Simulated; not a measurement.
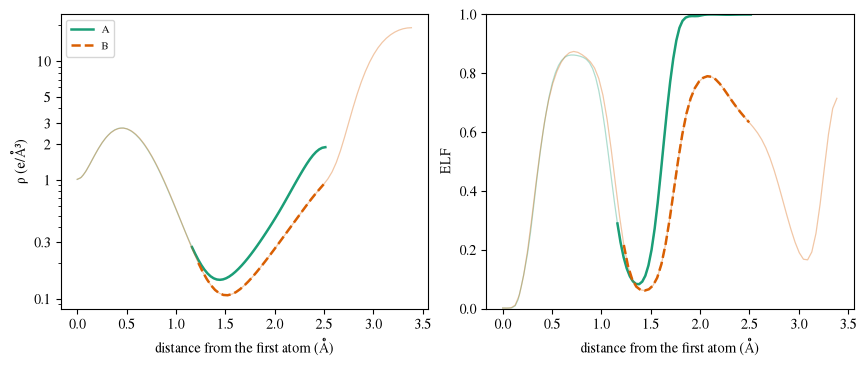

*SrHI. Valence charge density (pseudo) and ELF along straight lines between neighbouring atoms. Thin, pale parts lie inside the atomic spheres.*

Space group P4/nmm; started from the measured structure prototype, which need not be the ambient phase.

Theory: DFT, r2SCAN+rVV10, plane waves, PAW.

The density is the valence pseudo-density of a PAW calculation; it isn't the true density close to the nuclei.

```xyz
6
Lattice="4.3028 0.0000 0.0000 0.0000 4.3028 0.0000 0.0000 0.0000 8.3746" Properties=species:S:1:pos:R:3 pbc="T T T"
Sr    0.0000    2.1514    1.2992
Sr    2.1514    0.0000    7.0755
H     0.0000    0.0000    0.0000
H     2.1514    2.1514    0.0000
I     0.0000    2.1514    5.5921
I     2.1514    0.0000    2.7826
```

### Which curve belongs to which contact (Sr–H and Sr–I)? The first atom named is at distance zero.

Curve A: Sr–H (2.51 Å): ρ at the midpoint is about 0.19 e/Å³; the ELF climbs to about 1 towards the hydrogen. Curve B: Sr–I (3.38 Å): ρ at the midpoint is about 0.13 e/Å³, with its minimum of 0.11 e/Å³ about 1.5 Å from Sr; the ELF peaks at about 0.80 in the valence shell of I, 1.3 Å from its nucleus, and drops to about 0.05 between the two atoms; a closed-shell, largely ionic contact.

The r2SCAN+rVV10 relaxation behind this (6 atoms in its input) took 63 s of wall time on 2 threads of AMD EPYC 7R13 (Zen 3), with a peak memory of 1.2 GiB. The command was `dft run input.yaml --threads 2 --pin off --max-ram 20275MiB --backend cpu --events-out ev --progress --plain --runs-dir out`. The host was shared with other jobs. The program was a development build.
